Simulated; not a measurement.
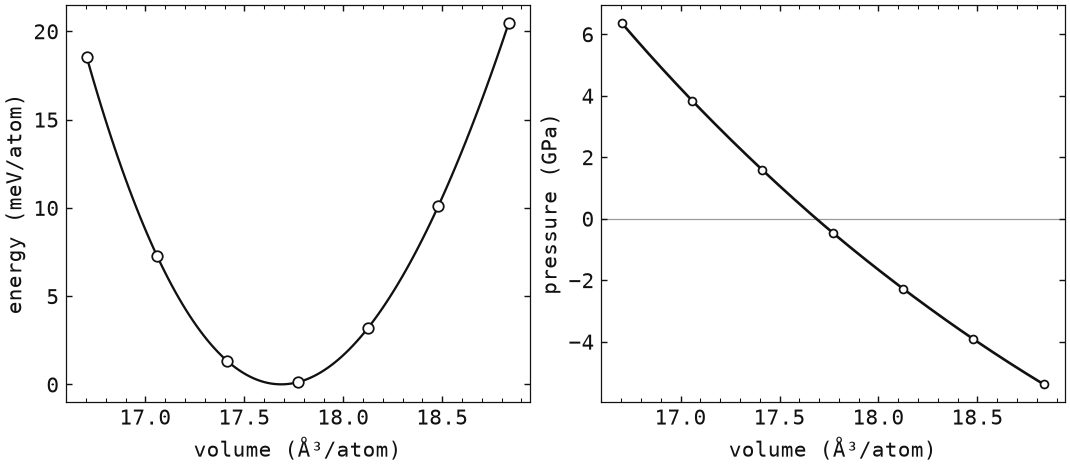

Calculation: plane-wave DFT, no spin polarisation; energies at scaled volumes of the given cell, shape and fractions fixed, counted from the fit's minimum, third-order Birch-Murnaghan fit. Level: r2SCAN.

- k mesh: 7×7×6
- occupations: Fermi–Dirac
- smearing width: 0.05 eV
- potentials: built-in PAW
- wave cutoff: 500 eV
- density cutoff: 2000 eV

Cell as given: a = 3.814 Å, b = 3.814 Å, c = 4.887 Å, α = 90.00°, β = 90.00°, γ = 90.00°; 4 atoms.

**Figure.** Energy and pressure against volume for SnO, space group P4/nmm (No. 129).

A third-order Birch–Murnaghan fit gives V0 = 17.69 Å³/atom, B0 = 98.2 GPa and B′ = 4.4. The energy is 18.54 meV/atom at volume 16.70 Å³/atom and 20.46 meV/atom at 18.84 Å³/atom; the lowest computed point is at volume 17.77 Å³/atom (0.12 meV/atom), in a single well. The pressure falls from 6.36 GPa at volume 16.70 Å³/atom to −5.39 GPa at 18.84 Å³/atom, and changes sign near 17.69 Å³/atom.

Keep in mind: the atomic fractions, and in a volume scan the shape, are frozen while scaling, which makes layered, chain and framework solids too stiff.

Cost: the r2SCAN equation of state behind this (4 atoms in its input) needed 77 s (wall time) on 2 threads of Intel Xeon at 2.5 GHz (Skylake/Cascade Lake). The host was shared with other jobs. The program was a development build.
